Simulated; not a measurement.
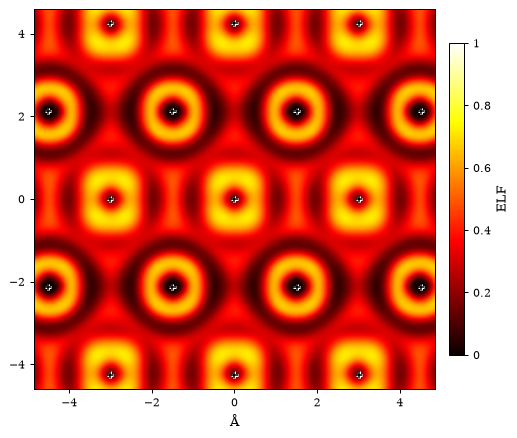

The electron localisation function on a plane through atoms (crosses mark nuclei in the plane).

Level of theory: Kohn-Sham DFT of a periodic cell, HSE06, built-in PAW.

Candidates:
A. TiAl, a = 2.84 Å, b = 2.84 Å, c = 4.06 Å, α = 90.00°, β = 90.00°, γ = 90.00°. Space group P4/mmm; computed pressure about −2 GPa in this cell.
B. CdS, a = 5.83 Å, b = 5.83 Å, c = 5.83 Å, α = 90.00°, β = 90.00°, γ = 90.00°. Space group F-43m.
C. TiRu, a = 3.00 Å, b = 3.00 Å, c = 3.00 Å, α = 90.00°, β = 90.00°, γ = 90.00°. Space group Pm-3m; computed pressure about 14 GPa in this cell.

### Which candidate gave the map?

Candidate C: TiRu on the (11̄0) plane of the conventional cell, which holds Ru and Ti. Ti–Ru (2.60 Å): the ELF is about 0.30 at the midpoint: no shared electron pair shows on this line.

Time and hardware: 3 timed runs behind this (inputs of 2 atoms) needed 15 to 55 s of wall time each, on one NVIDIA H100 GPU, with 2 threads of AMD EPYC 7R13 (Zen 3). The hosts were shared with other jobs. The program was a development build.
